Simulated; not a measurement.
# YTlS2: a two-dimensional strain map

This session takes YTlS2 and sets out to map the energy over biaxial and axial strain.

Program: an electronic-structure code. Level of theory: DFT PBE+D3(BJ), scalar-relativistic, plane waves, PAW. These are calculated values, not measurements.

### 1 The starting structure

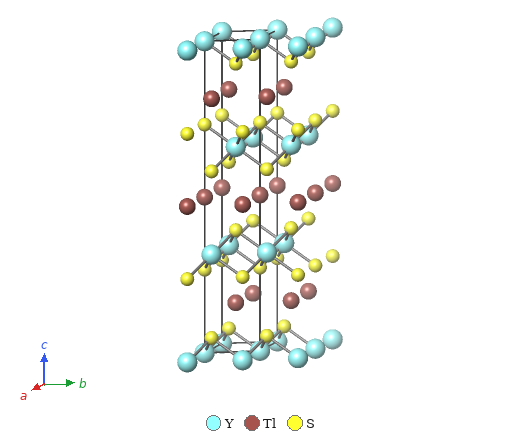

Start, viewed slightly off an axis; yttrium teal, thallium brown, sulfur yellow. 2×2×1 cells are drawn. Atoms on the faces are drawn again on the opposite ones. The cell drawn here is the conventional one.

Coordinates:

```
CELL_PARAMETERS angstrom
2.00991 1.16042 7.48822
-2.00991 1.16042 7.48822
0.00000 -2.32085 7.48822
ATOMIC_POSITIONS crystal
Y 0.00000 0.00000 0.00000
Tl 0.50000 0.50000 0.50000
S 0.73287 0.73287 0.73287
S 0.26713 0.26713 0.26713
```

It goes back to an entry of the Materials Project, which need not be the stable form.

No relaxation comes first: the listed cell is the starting point.

### 2 The reference cell

The reference gives a free energy of -17104.2613 eV, pressure -1.29 GPa, largest force 0.044 eV/Å and gap on the mesh 1.58 eV. It was computed beforehand with the settings of the runs below.

### 3 Setting up a two-dimensional strain map

The cell is strained by p along both x and y and by q along z, with fractional coordinates fixed.

### 4 Point p = -0.030, q = -0.030

The input, input.yaml:

```yaml
crystal:
  lattice:
    - [1.9496154053, 1.125610979, 7.2635729635]
    - [-1.9496154053, 1.125610979, 7.2635729635]
    - [0.0, -2.2512219581, 7.2635729635]
  atoms:
    - { symbol: "Y", position: [0.0, 0.0, 0.0] }
    - { symbol: Tl, position: [0.5, 0.5, 0.5] }
    - { symbol: S, position: [0.73286528, 0.73286528, 0.73286528] }
    - { symbol: S, position: [0.26713472, 0.26713472, 0.26713472] }
basis:
  ecutwfc: 420
kpoints:
  mp_grid: { grid: [9, 9, 9] }
hamiltonian:
  xc: pbe
  dispersion: d3bj
scf:
  occupations: { method: gaussian, width: 0.05 }
output:
  forces: true
  stress: true
  eigenvalues: true
```

Command:

```bash
dft run input.yaml --threads 1 --pin off --max-ram 1228MiB --backend cpu --events-out ev --progress --plain --runs-dir out
```

Standard output, shortened:

```text
Warning: RAYON_NUM_THREADS=1 ignored (pool sized by the plan → 1); use --threads N
[...]
Pseudopotentials: kind: paw
Pseudopotential: Y, paw, valence charge 11, recommended cutoff 420 eV (normal), Y.paw
Pseudopotential: Tl, paw, valence charge 13, recommended cutoff 420 eV (normal), Tl.paw
Pseudopotential: S, paw, valence charge 6, recommended cutoff 420 eV (normal), S.paw
Functional definition: PBE
[...]
Crystal: 4 atoms, lattice volume = 95.640 Å³
Basis set: ecut = 420 eV, 1915 PW (Γ), FFT grids on a1−a3, a2−a3, a3, exchange–correlation on 54×54×108 points (8 copies of the dense FFT grid, shifted against one another)
Bands: 22, of which v1, the nominal top of the filled ones, is band 18 counted from 1 (17 counted from 0)
Symmetry: 12 space group operations
Space group: R-3m (ITA 166), of the structure as read, at distance tolerance 4.6e-5 Å
k-points: 85 of 729
[...]
SCF iter   1: F=—  HF=-17104.184558 eV  |F-HF|=—  |Δ(HF+E_count)|=         —  Δρ=9.25e-4  dr2=7.74e-4  ethr=1.77e-3  ⟨swp⟩=6.0  Hψ=8656  notcnv=0
[...]
SCF iter   6: F=-17104.182636 eV  HF=-17104.182636 eV  |F-HF|=7.46e-10  |Δ(HF+E_count)|=   1.55e-7  Δρ=2.84e-6  dr2=1.05e-8  ethr=2.78e-10  ⟨swp⟩=4.8  Hψ=7517  notcnv=0
[...]
SCF converged after 6 iterations
Free energy (F): -17104.182636 eV
[...]
E sigma→0 (E₀):  -17104.182636 eV
Fermi energy:    9.470245 eV
[...]
--- Forces (eV/Å), atoms counted from 1 ---
  atom   1  Y     -0.00000000     0.00000000     0.00000000
  atom   2  Tl     0.00000000    -0.00000000     0.00000000
  atom   3  S     -0.00000000    -0.00000000     0.48141215
  atom   4  S      0.00000000     0.00000000    -0.48141215
[...]
--- Stress (GPa, compression-positive) ---
        4.440493       0.000000       0.000000
        0.000000       4.440493      -0.000000
        0.000000      -0.000000       4.791408
  P = ⅓ Tr σ = 4.5575 GPa (45.575 kbar)
--- Band table (eV; the first three rows and the last of 85) ---
  k-point 0: bands = ["-33.4057", "-13.5742", "-13.3647", "-13.3647", "-4.3044", "-3.2255", "-2.2325", "-2.2325", "-2.1805", "-2.0740", "-2.0740", "1.7932", "5.8104", "5.8104", "6.4606", "6.5520", "7.4702", "7.4702", "11.2125", "11.2125", "11.7536", "12.4227"]
[...]
```

It took 4.2 s on 1 thread of an x86-64 CPU, shared host; peak memory 0.48 GiB.

### 5 At p = -0.030, q = 0.000

input.yaml: that of step 4 with these lines changed.

```diff
@@ -2,5 +2,5 @@
   lattice:
-    - [1.9496154053, 1.125610979, 7.2635729635]
-    - [-1.9496154053, 1.125610979, 7.2635729635]
-    - [0.0, -2.2512219581, 7.2635729635]
+    - [1.9496154053, 1.125610979, 7.48821955]
+    - [-1.9496154053, 1.125610979, 7.48821955]
+    - [0.0, -2.2512219581, 7.48821955]
   atoms:
```

Command:

```bash
dft run input.yaml --threads 1 --pin off --max-ram 1228MiB --backend cpu --events-out ev --progress --plain --runs-dir out
```

Standard output, shortened:

```text
[...]
SCF converged after 6 iterations
Free energy (F): -17104.238571 eV
[...]
E sigma→0 (E₀):  -17104.238571 eV
Fermi energy:    8.926396 eV
[...]
--- Forces (eV/Å), atoms counted from 1 ---
  atom   1  Y     -0.00000000    -0.00000000    -0.00000000
  atom   2  Tl     0.00000000     0.00000000     0.00000000
  atom   3  S      0.00000000    -0.00000000     0.29017927
  atom   4  S      0.00000000     0.00000000    -0.29017927
[...]
--- Stress (GPa, compression-positive) ---
        2.761005       0.000000       0.000000
        0.000000       2.761005       0.000000
       -0.000000       0.000000       1.313715
  P = ⅓ Tr σ = 2.2786 GPa (22.786 kbar)
--- Band table (eV; the first three rows and the last of 85) ---
  k-point 0: bands = ["-33.8495", "-13.9846", "-13.7934", "-13.7934", "-4.5326", "-3.5553", "-2.7162", "-2.7162", "-2.6523", "-2.5458", "-2.5458", "1.4270", "5.6257", "5.6257", "6.0089", "6.0621", "7.1867", "7.1867", "10.8902", "10.8902", "11.3276", "12.0860"]
[...]
```

Wall time 4.2 s (1 thread of an x86-64 CPU, shared host); peak memory 0.48 GiB.

### 6 At p = -0.030, q = 0.030

input.yaml: that of step 5 with these lines changed.

```diff
@@ -2,5 +2,5 @@
   lattice:
-    - [1.9496154053, 1.125610979, 7.48821955]
-    - [-1.9496154053, 1.125610979, 7.48821955]
-    - [0.0, -2.2512219581, 7.48821955]
+    - [1.9496154053, 1.125610979, 7.7128661365]
+    - [-1.9496154053, 1.125610979, 7.7128661365]
+    - [0.0, -2.2512219581, 7.7128661365]
   atoms:
```

Command:

```bash
dft run input.yaml --threads 1 --pin off --max-ram 1228MiB --backend cpu --events-out ev --progress --plain --runs-dir out
```

Standard output, shortened:

```text
Warning: RAYON_NUM_THREADS=1 ignored (pool sized by the plan → 1); use --threads N
[...]
Pseudopotentials: kind: paw
Pseudopotential: Y, paw, valence charge 11, recommended cutoff 420 eV (normal), Y.paw
Pseudopotential: Tl, paw, valence charge 13, recommended cutoff 420 eV (normal), Tl.paw
Pseudopotential: S, paw, valence charge 6, recommended cutoff 420 eV (normal), S.paw
Functional definition: PBE
[...]
Crystal: 4 atoms, lattice volume = 101.556 Å³
Basis set: ecut = 420 eV, 2017 PW (Γ), FFT grids on a1−a3, a2−a3, a3, exchange–correlation on 54×54×108 points (8 copies of the dense FFT grid, shifted against one another)
Bands: 22, of which v1, the nominal top of the filled ones, is band 18 counted from 1 (17 counted from 0)
Symmetry: 12 space group operations
Space group: R-3m (ITA 166), of the structure as read, at distance tolerance 4.7e-5 Å
k-points: 85 of 729
[...]
SCF iter   1: F=—  HF=-17104.234105 eV  |F-HF|=—  |Δ(HF+E_count)|=         —  Δρ=6.44e-4  dr2=2.85e-4  ethr=1.77e-3  ⟨swp⟩=5.9  Hψ=8429  notcnv=0
[...]
SCF iter   6: F=-17104.232887 eV  HF=-17104.232887 eV  |F-HF|=3.38e-10  |Δ(HF+E_count)|=   5.28e-8  Δρ=1.36e-6  dr2=3.90e-9  ethr=7.95e-11  ⟨swp⟩=2.0  Hψ=6217  notcnv=0
[...]
SCF converged after 6 iterations
Free energy (F): -17104.232887 eV
[...]
E sigma→0 (E₀):  -17104.232887 eV
Fermi energy:    8.404412 eV
[...]
--- Forces (eV/Å), atoms counted from 1 ---
  atom   1  Y     -0.00000000    -0.00000000    -0.00000000
  atom   2  Tl    -0.00000000    -0.00000000     0.00000000
  atom   3  S     -0.00000000    -0.00000000     0.08816274
  atom   4  S      0.00000000     0.00000000    -0.08816274
[...]
--- Stress (GPa, compression-positive) ---
        1.421883       0.000000       0.000000
        0.000000       1.421883       0.000000
        0.000000       0.000000      -1.877481
  P = ⅓ Tr σ = 0.3221 GPa (3.221 kbar)
--- Band table (eV; the first three rows and the last of 85) ---
[... band rows left out ...]
[...]
```

Wall time 4.3 s (1 thread of an x86-64 CPU, shared host); peak memory 0.49 GiB.

### 7 At p = 0.000, q = -0.030

input.yaml: that of step 6 with these lines changed.

```diff
@@ -2,5 +2,5 @@
   lattice:
-    - [1.9496154053, 1.125610979, 7.7128661365]
-    - [-1.9496154053, 1.125610979, 7.7128661365]
-    - [0.0, -2.2512219581, 7.7128661365]
+    - [2.009912789, 1.1604236897, 7.2635729635]
+    - [-2.009912789, 1.1604236897, 7.2635729635]
+    - [0.0, -2.3208473795, 7.2635729635]
   atoms:
```

Command:

```bash
dft run input.yaml --threads 1 --pin off --max-ram 1228MiB --backend cpu --events-out ev --progress --plain --runs-dir out
```

Standard output, shortened:

```text
Warning: RAYON_NUM_THREADS=1 ignored (pool sized by the plan → 1); use --threads N
[...]
Pseudopotentials: kind: paw
Pseudopotential: Y, paw, valence charge 11, recommended cutoff 420 eV (normal), Y.paw
Pseudopotential: Tl, paw, valence charge 13, recommended cutoff 420 eV (normal), Tl.paw
Pseudopotential: S, paw, valence charge 6, recommended cutoff 420 eV (normal), S.paw
Functional definition: PBE
[...]
Crystal: 4 atoms, lattice volume = 101.647 Å³
Basis set: ecut = 420 eV, 1999 PW (Γ), FFT grids on a1−a3, a2−a3, a3, exchange–correlation on 54×54×108 points (8 copies of the dense FFT grid, shifted against one another)
Bands: 22, of which v1, the nominal top of the filled ones, is band 18 counted from 1 (17 counted from 0)
Symmetry: 12 space group operations
Space group: R-3m (ITA 166), of the structure as read, at distance tolerance 4.7e-5 Å
k-points: 85 of 729
[...]
SCF iter   1: F=—  HF=-17104.259138 eV  |F-HF|=—  |Δ(HF+E_count)|=         —  Δρ=8.65e-4  dr2=8.10e-4  ethr=1.77e-3  ⟨swp⟩=6.0  Hψ=8387  notcnv=0
[...]
SCF iter   6: F=-17104.258398 eV  HF=-17104.258398 eV  |F-HF|=3.32e-9  |Δ(HF+E_count)|=   1.68e-7  Δρ=2.73e-6  dr2=1.21e-8  ethr=2.78e-10  ⟨swp⟩=4.9  Hψ=7655  notcnv=0
[...]
SCF converged after 6 iterations
Free energy (F): -17104.258398 eV
[...]
E sigma→0 (E₀):  -17104.258398 eV
Fermi energy:    8.746970 eV
[...]
--- Forces (eV/Å), atoms counted from 1 ---
  atom   1  Y      0.00000000     0.00000000     0.00000000
  atom   2  Tl    -0.00000000    -0.00000000     0.00000000
  atom   3  S     -0.00000000    -0.00000000     0.13297789
  atom   4  S     -0.00000000     0.00000000    -0.13297789
[...]
--- Stress (GPa, compression-positive) ---
       -0.185457       0.000000       0.000000
        0.000000      -0.185457      -0.000000
       -0.000000      -0.000000       1.544640
  P = ⅓ Tr σ = 0.3912 GPa (3.912 kbar)
--- Band table (eV; the first three rows and the last of 85) ---
[... band rows left out ...]
[...]
```

Run time: 4.3 s. Hardware: 1 thread of an x86-64 CPU, shared host; peak memory 0.49 GiB.

### 8 At p = 0.000, q = 0.030

input.yaml: that of step 7 with these lines changed.

```diff
@@ -2,5 +2,5 @@
   lattice:
-    - [2.009912789, 1.1604236897, 7.2635729635]
-    - [-2.009912789, 1.1604236897, 7.2635729635]
-    - [0.0, -2.3208473795, 7.2635729635]
+    - [2.009912789, 1.1604236897, 7.7128661365]
+    - [-2.009912789, 1.1604236897, 7.7128661365]
+    - [0.0, -2.3208473795, 7.7128661365]
   atoms:
```

Command:

```bash
dft run input.yaml --threads 1 --pin off --max-ram 1228MiB --backend cpu --events-out ev --progress --plain --runs-dir out
```

Standard output, shortened:

```text
[...]
SCF converged after 6 iterations
Free energy (F): -17104.220900 eV
[...]
E sigma→0 (E₀):  -17104.220900 eV
Fermi energy:    7.769875 eV
[...]
--- Forces (eV/Å), atoms counted from 1 ---
  atom   1  Y     -0.00000000     0.00000000     0.00000000
  atom   2  Tl    -0.00000000    -0.00000000     0.00000000
  atom   3  S     -0.00000000     0.00000000    -0.36176863
  atom   4  S      0.00000000    -0.00000000     0.36176863
[...]
--- Stress (GPa, compression-positive) ---
       -1.367839       0.000000       0.000000
        0.000000      -1.367839       0.000000
        0.000000       0.000000      -2.488783
  P = ⅓ Tr σ = -1.7415 GPa (-17.415 kbar)
--- Band table (eV; the first three rows and the last of 85) ---
  k-point 0: bands = ["-35.2577", "-15.3037", "-15.1679", "-15.1679", "-5.2213", "-4.4368", "-3.8276", "-3.8276", "-3.7541", "-3.6801", "-3.6801", "0.6705", "4.7974", "4.7974", "4.8983", "5.1954", "6.1710", "6.1710", "9.7820", "9.7820", "10.0954", "10.7637"]
[...]
```

Wall time 4.5 s (1 thread of an x86-64 CPU, shared host); peak memory 0.5 GiB.

(Part 1 of 2 ends here.)
